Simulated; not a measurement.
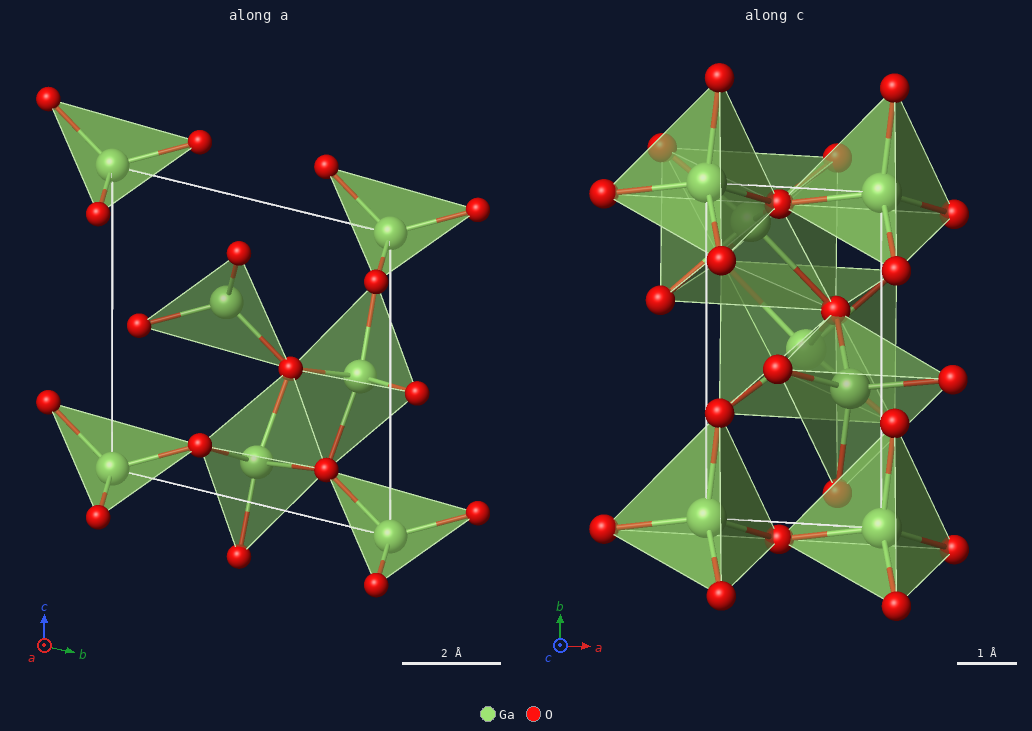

Structure drawing (polyhedral), viewed along the a axis and along the c axis. The box is the unit cell; atoms on or close to its faces, edges and corners are drawn wherever they repeat. A few atoms beyond the faces are included.

Ga2O3, a = 3.08 Å, b = 5.88 Å, c = 6.42 Å, α = 103.29°, β = 103.91°, γ = 90.00°.

Level of theory and settings: DFT PBE, scalar-relativistic, plane waves, PAW, a cutoff energy of 420 eV, k-points about 0.21 Å⁻¹ apart, Gaussian smearing of 0.05 eV, no spin polarisation.

> Classify it as metallic or gapped, with the value.

A semiconductor at this level, with a gap of 2.02 eV on the k-mesh (the true edges may lie between mesh points, so the gap can be somewhat smaller).

> Under what pressure is the structure?

The computed pressure is 0.0 GPa, close to zero.

Provenance: a measured structure from the Crystallography Open Database. The cell was then strained or its atoms displaced on purpose. The program was used for an electronic-structure calculation on it.

Run time: the PBE single point behind this (10 atoms in its input) took 49 s on 2 threads of Arm Neoverse V2, with a peak memory of 0.87 GiB. Command: `dft run input.yaml --threads 2 --pin off --max-ram 5120MiB --backend cpu --events-out ev --progress --plain --runs-dir out`. The host was shared, so the time is rough. The program was a development build.
